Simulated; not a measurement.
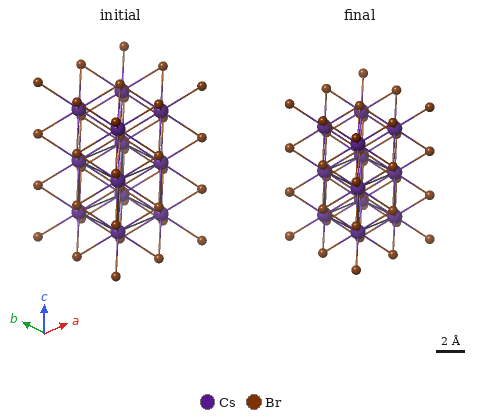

The structure of a crystal of CsBr (set up in Pm-3m) before (left) and after (right) a relaxation, at one scale.

Style: ball-and-stick. Shown: the cell of the calculation, repeated 1 × 1 × 2 with one cell outlined, from a free direction.

Case: relaxed at 25 GPa.

Computed with DFT PBEsol, scalar-relativistic, plane waves, PAW. Set-up: plane-wave cutoff 420 eV; k-point mesh 6 × 6 × 6; occupations fixed; target pressure 25 GPa; no spin polarisation; cell and atoms relaxed; force threshold 0.001 eV/Å; at most 60 steps.

Q: Summarise the run.

A: The atoms keep their places relative to the cell (all moves are under 0.005 Å). The drawn cell changes as follows: a = b = c 4.242 → 3.628 Å (−14.5 %); the volume changes by −37.4 %. Among the contacts that change: Br–Cs 3.674 → 3.142 Å. The space group stays Pm-3m (No. 221). After 5 accepted moves (6 points after the start) the energy has risen by 1.391 eV per cell of the calculation. With the target pressure of 25 GPa, the enthalpy E + pV changes by −3.068 eV per cell of the calculation. All forces vanish by symmetry, so only the cell relaxes. Pressure: 0.00 GPa at the start and 24.99 GPa at the end. At 1 point the geometry stayed and the basis and grid were re-selected for the new cell (energy shift of 1.3 meV per cell of the calculation at most each time). Cost: 9 s on 1 thread of AMD EPYC 7R43 64-Core Processor (Zen 3), on a shared host, peak memory 0.38 GiB.
